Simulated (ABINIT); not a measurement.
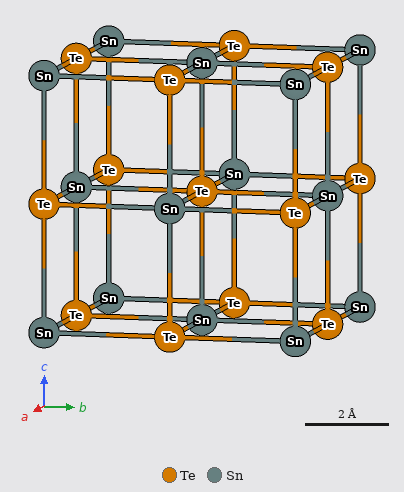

Figure 1. The structure (ball-and-stick view of the cell 4 times as large as that of the calculation, set on its symmetry axes, seen slightly off an axis). An atom can appear more than once, as a periodic image.

## Optical-spectrum calculation of SnTe (part 1 of 2)

- system: SnTe (Fm-3m, 2 atoms in the cell)
- method: Kohn-Sham DFT of a periodic cell, PBE, PseudoDojo NC SR PBE v0.4.1 standard, no spin polarisation (ABINIT 10.8.3)

The structure derives from an entry of the Crystallography Open Database.

### Input file
```
# Datasets
ndtset 3

# Pseudopotentials
pp_dirpath "./"
pseudos "Te.upf, Sn.upf"

# Structure
acell 3*1.0 Angstrom
rprim
     0.0000000000     3.1508500000     3.1508500000
     3.1508500000     0.0000000000     3.1508500000
     3.1508500000     3.1508500000     0.0000000000
ntypat 2
znucl 52 50
natom 2
typat 1 2
xred
            1/2            1/2            1/2
            0.0            0.0            0.0

# Plane-wave basis
ecut 35.0

# k points
ngkpt 6 6 6
nshiftk 4
shiftk
     0.5000000000     0.5000000000     0.5000000000
     0.5000000000     0.0000000000     0.0000000000
     0.0000000000     0.5000000000     0.0000000000
     0.0000000000     0.0000000000     0.5000000000
istwfk *1

# Exchange and correlation
ixc 11

# Bands and occupations
occopt 1

# SCF cycle
nstep 80
diemac 6.0

# Output
iomode 3
prteig 0
prtebands 0

# Dataset 1: ground state
nband1 15
tolvrs1 1.0e-12
prtden1 1
prtwf1 0
kptopt1 1

# Dataset 2: empty bands at fixed density
iscf2 -2
getden2 1
nband2 31
nbdbuf2 4
tolwfr2 1.0e-12
nstep2 120
prtden2 0
kptopt2 1

# Dataset 3: wave functions and velocity matrix elements in the full zone
optdriver3 8
wfk_task3 "wfk_optics_fullbz"
getwfk3 2
nband3 27
kptopt3 1
prtevk3 1
inclvkb3 2
```

### File optic.abi
```
&FILES
 ddkfile_1 = 'runo_DS3_1_EVK.nc',
 ddkfile_2 = 'runo_DS3_2_EVK.nc',
 ddkfile_3 = 'runo_DS3_3_EVK.nc',
 wfkfile = 'runo_DS3_WFK.nc'
/
&PARAMETERS
 broadening = 0.001837,
 domega = 0.002,
 maxomega = 0.8,
 scissor = 0.000000,
 tolerance = 0.002
/
&COMPUTATIONS
 num_lin_comp = 1,
 lin_comp = 11,
 num_nonlin_comp = 0
/
```

Hardware: 1 thread of Intel Xeon @ 2.90GHz (Ice Lake), 32 GiB of memory available, shared host.

Launched with:
```bash
abinit run.abi > log 2>&1
optic optic.abi > optic.log 2>&1
```

### Output
```
.Version 10.8.3 of ABINIT
 DATASET    1 : space group Fm -3 m (#225); Bravais cF (face-center cubic)
================================================================================
 Values of the parameters that define the memory need for DATASET  1.
     intxc =       0    ionmov =       0      iscf =       7    lmnmax =       6
     lnmax =       6     mgfft =      48  mpssoang =       3    mqgrid =    3001
     natom =       2  nloc_mem =       1    nspden =       1   nspinor =       1
    nsppol =       1      nsym =      48    n1xccc =    2501    ntypat =       2
    occopt =       1   xclevel =       2
       mpw =        4191          nfft =      110592          nkpt =          28
================================================================================
================================================================================

 DATASET    2 : space group Fm -3 m (#225); Bravais cF (face-center cubic)
================================================================================
 Values of the parameters that define the memory need for DATASET  2.
     intxc =       0    ionmov =       0      iscf =      -2    lmnmax =       6
     lnmax =       6     mgfft =      48  mpssoang =       3    mqgrid =    3001
     natom =       2  nloc_mem =       1    nspden =       1   nspinor =       1
    nsppol =       1      nsym =      48    n1xccc =    2501    ntypat =       2
    occopt =       1   xclevel =       2
       mpw =        4191          nfft =      110592          nkpt =          28
================================================================================
================================================================================

 DATASET    3 : space group Fm -3 m (#225); Bravais cF (face-center cubic)
================================================================================
 Values of the parameters that define the memory need for DATASET  3.
     intxc =       0    ionmov =       0      iscf =       7    lmnmax =       6
     lnmax =       6     mgfft =      48  mpssoang =       3    mqgrid =    3001
     natom =       2  nloc_mem =       1    nspden =       1   nspinor =       1
    nsppol =       1      nsym =      48    n1xccc =    2501    ntypat =       2
    occopt =       1   xclevel =       2
       mpw =        4191          nfft =      110592          nkpt =          28
================================================================================
================================================================================

--------------------------------------------------------------------------------
------------- Echo of variables that govern the present computation ------------
--------------------------------------------------------------------------------
 -outvars: echo values of preprocessed input variables --------
            acell      1.8897261259E+00  1.8897261259E+00  1.8897261259E+00 Bohr
              amu      1.27600000E+02  1.18710000E+02
           diemac      6.00000000E+00
             ecut      3.50000000E+01 Hartree
           getden1          0
           getden2          1
           getden3          0
           getwfk1          0
           getwfk2          0
           getwfk3          2
             iscf1          7
             iscf2         -2
             iscf3          7
              ixc          11
           jdtset        1    2    3
         kptrlatt        6   -6    6     -6    6    6     -6   -6    6
          kptrlen      7.14509228E+01
            natom           2
            nband1         15
            nband2         31
            nband3         27
           nbdbuf1          0
           nbdbuf2          4
           nbdbuf3          0
           ndtset           3
            ngfft          48      48      48
             nkpt          28
            nstep1         80
            nstep2        120
            nstep3         80
             nsym          48
           ntypat           2
        optdriver1          0
        optdriver2          0
        optdriver3          8
           prtden1          1
           prtden2          0
           prtden3          1
        prtebands           0
           prteig           0
           prtevk1          0
           prtevk2          0
           prtevk3          1
            prtwf1          0
            prtwf2          1
            prtwf3          1
            rprim      0.0000000000E+00  3.1508500000E+00  3.1508500000E+00
                       3.1508500000E+00  0.0000000000E+00  3.1508500000E+00
                       3.1508500000E+00  3.1508500000E+00  0.0000000000E+00
           shiftk      5.00000000E-01  5.00000000E-01  5.00000000E-01
          spgroup         225
           tolvrs1     1.00000000E-12
           tolvrs2     0.00000000E+00
           tolvrs3     0.00000000E+00
           tolwfr1     0.00000000E+00
           tolwfr2     1.00000000E-12
           tolwfr3     0.00000000E+00
            typat      1  2
         wfk_task1          0
         wfk_task2          0
         wfk_task3          7
           xangst      3.1508500000E+00  3.1508500000E+00  3.1508500000E+00
                       0.0000000000E+00  0.0000000000E+00  0.0000000000E+00
            xcart      5.9542435638E+00  5.9542435638E+00  5.9542435638E+00
                       0.0000000000E+00  0.0000000000E+00  0.0000000000E+00
             xred      5.0000000000E-01  5.0000000000E-01  5.0000000000E-01
                       0.0000000000E+00  0.0000000000E+00  0.0000000000E+00
            znucl       52.00000   50.00000

================================================================================

 chkinp: Checking input parameters for consistency, jdtset=   1.

 chkinp: Checking input parameters for consistency, jdtset=   2.

 chkinp: Checking input parameters for consistency, jdtset=   3.

================================================================================
== DATASET  1 ==================================================================

--- !DatasetInfo
iteration_state: {dtset: 1, }
dimensions: {natom: 2, nkpt: 28, mband: 15, nsppol: 1, nspinor: 1, nspden: 1, mpw: 4191, }
cutoff_energies: {ecut:  35.0, pawecutdg:  -1.0, }
electrons: {nelect:   3.00000000E+01, charge:   0.00000000E+00, occopt:   1.00000000E+00, tsmear:   1.00000000E-02, }
meta: {optdriver: 0, ionmov: 0, optcell: 0, iscf: 7, paral_kgb: 0, }
...

 Exchange-correlation functional for the present dataset will be:
  GGA: Perdew-Burke-Ernzerhof functional - ixc=11
  J.P.Perdew, K.Burke, M.Ernzerhof, PRL 77, 3865 (1996)

 Real(R)+Recip(G) space primitive vectors, cartesian coordinates (Bohr,Bohr^-1):
 R(1)=  0.0000000  5.9542436  5.9542436  G(1)= -0.0839737  0.0839737  0.0839737
 R(2)=  5.9542436  0.0000000  5.9542436  G(2)=  0.0839737 -0.0839737  0.0839737
 R(3)=  5.9542436  5.9542436  0.0000000  G(3)=  0.0839737  0.0839737 -0.0839737
 Unit cell volume ucvol=  4.2219179E+02 bohr^3
 Angles (23,13,12)=  6.00000000E+01  6.00000000E+01  6.00000000E+01 degrees

 getcut: wavevector=  0.0000  0.0000  0.0000  ngfft=  48  48  48
         ecut(hartree)=     35.000   => boxcut(ratio)=   2.14043

--- Pseudopotential description ------------------------------------------------
- pspini: atom type   1  psp file is ./Te.upf
  52.00000  16.00000  171031                  znucl, zion, pspdat
12 -101130 2 -1 1294                          pspcod,pspxc,lmax,lloc,mmax
     nproj     2     2     2

- pspini: atom type   2  psp file is ./Sn.upf
  50.00000  14.00000  171031                  znucl, zion, pspdat
12 -101130 2 -1 1628                          pspcod,pspxc,lmax,lloc,mmax
     nproj     2     2     2

   2.08130891E+03                                ecore*ucvol(ha*bohr**3)
--------------------------------------------------------------------------------

================================================================================

--- !BeginCycle
iteration_state: {dtset: 1, }
solver: {iscf: 7, nstep: 80, nline: 4, wfoptalg: 0, }
tolerances: {tolvrs: 1.00E-12, }
...

     iter   Etot(hartree)      deltaE(h)  residm     vres2
 ETOT  1  -181.87247120766    -1.819E+02 6.314E-01 5.534E+02
 ETOT  2  -183.58385203301    -1.711E+00 1.856E-01 7.683E+02
 ETOT  3  -183.67374826127    -8.990E-02 3.691E-03 1.013E+02
 ETOT  4  -183.67999572607    -6.247E-03 1.119E-03 5.480E+01
 ETOT  5  -183.68606449439    -6.069E-03 1.034E-04 4.837E+00
 ETOT  6  -183.68664223388    -5.777E-04 2.692E-05 6.954E-02
 ETOT  7  -183.68665133654    -9.103E-06 2.468E-06 6.136E-03
 ETOT  8  -183.68665220816    -8.716E-07 1.196E-06 6.274E-04
 ETOT  9  -183.68665231256    -1.044E-07 1.268E-07 1.215E-05
 ETOT 10  -183.68665232241    -9.858E-09 6.708E-08 1.670E-08
 ETOT 11  -183.68665232442    -2.006E-09 7.727E-09 1.259E-09
 ETOT 12  -183.68665232494    -5.166E-10 4.252E-09 1.844E-10
 ETOT 13  -183.68665232506    -1.243E-10 4.984E-10 1.130E-10
 ETOT 14  -183.68665232508    -1.967E-11 2.770E-10 1.176E-11
 ETOT 15  -183.68665232510    -1.617E-11 3.264E-11 3.279E-11
 ETOT 16  -183.68665232510    -9.379E-13 1.822E-11 8.749E-12
 ETOT 17  -183.68665232511    -8.157E-12 2.148E-12 2.734E-13

 At SCF step   17       vres2   =  2.73E-13 < tolvrs=  1.00E-12 =>converged.

 Cartesian components of stress tensor (hartree/bohr^3)
  sigma(1 1)= -7.40715017E-05  sigma(3 2)=  0.00000000E+00
  sigma(2 2)= -7.40715017E-05  sigma(3 1)=  0.00000000E+00
  sigma(3 3)= -7.40715017E-05  sigma(2 1)=  0.00000000E+00
```

Time and hardware: the ABINIT run behind this (2 atoms in its input) took 7.2 min (wall time) on one thread of Intel Xeon Platinum 8375C (Ice Lake). The machine was shared, so the time is rough.
